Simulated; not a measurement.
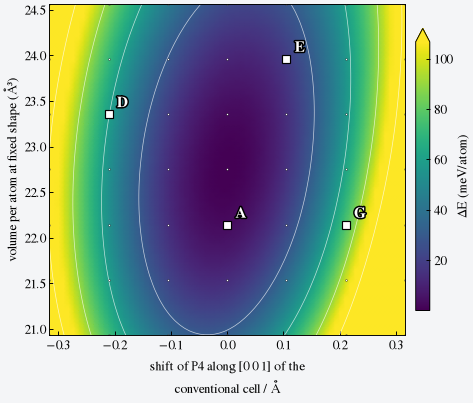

CaCd₂P₂ (P-3m1, No. 164; 5 atoms in the cell). The energy is mapped over a free internal coordinate and the cell. First axis: shift of P4 along [0 0 1] of the conventional cell, Cartesian (0 0 1), its symmetry partners moved as symmetry demands (measured in the relaxed cell). Second axis: volume per atom at fixed shape. Nothing is relaxed (all other coordinates fixed). The scan uses a 7 × 7 grid. Points are written as (first, second). All energies are given in meV/atom relative to the lowest grid point. Computed with DFT PBE, scalar-relativistic, plane waves, PAW. Settings: cutoff 420 eV, k-mesh 9×9×4 in the order of the run's cell vectors, gaussian smearing 0.05 eV, no spin polarisation.

Drawn: a smooth colour map with a few white contour lines, dots at the grid points, one colour for all values above the top of the scale, lettered points. Between grid points the surface is interpolated.

### Rank the lettered points by energy, lowest first.

A (3.2 meV/atom), E (19 meV/atom), D (61 meV/atom), G (76 meV/atom).

### What kind of point is each of D, G: minimum, saddle, maximum or slope?

D: on a slope; G: on a slope. (In these two coordinates alone; a stationary point may lie a little off the grid point.)

Run time: the run behind this (5 atoms in its input) took 17 min on one thread of Arm Neoverse N1. Launch command: `dft run input.yaml --threads 1 --pin off --max-ram 2048MiB --backend cpu --events-out ev --progress --plain --runs-dir out`. The host was shared, and the program was a development build.
